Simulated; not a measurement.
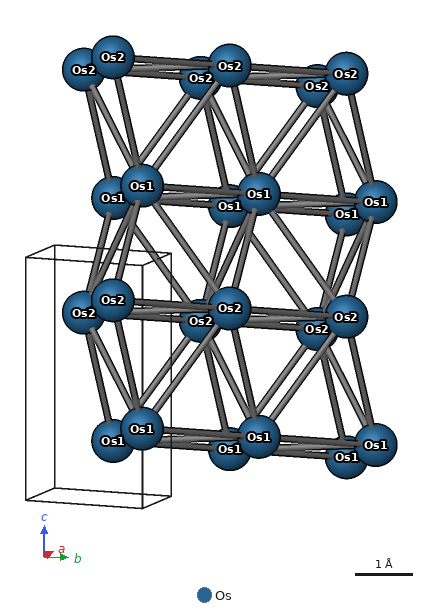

Reference structure: crystalline Os (set up in P6_3/mmc). Style: ball-and-stick. Shown: the cell of the calculation, repeated 2 × 3 × 2 with one cell outlined, from a free direction.

Method: DFT, PBE, PAW with the program's default frozen-core files, scalar-relativistic. Set-up: plane-wave cutoff 420 eV; k-point mesh 15 × 15 × 9; occupations fermi dirac; smearing width 0.05 eV; no spin polarisation.

Now this is done to it. All lengths are scaled by +1.3 % (volume +4.0 %), the atoms keeping their fractional coordinates. No relaxation follows.

Q: What does the calculation give for the changed structure?

A: Some distances before and after: Os–Os 2.734 → 2.770 Å, Os–Os 2.675 → 2.710 Å. The space group stays P6_3/mmc (No. 194). The energy falls by 1.6 meV per atom. The pressure goes from 8.7 to −7.1 GPa. The principal stresses (compression positive) are −7.2 GPa along c and −7.0 GPa across it. All forces vanish by symmetry.

Time and hardware: of two timed runs behind this (inputs of 2 atoms), the shorter needed 4 s of wall time and the longer 18 s, on one thread of Arm Neoverse V2. The hosts were shared with other jobs. The program was a development build.
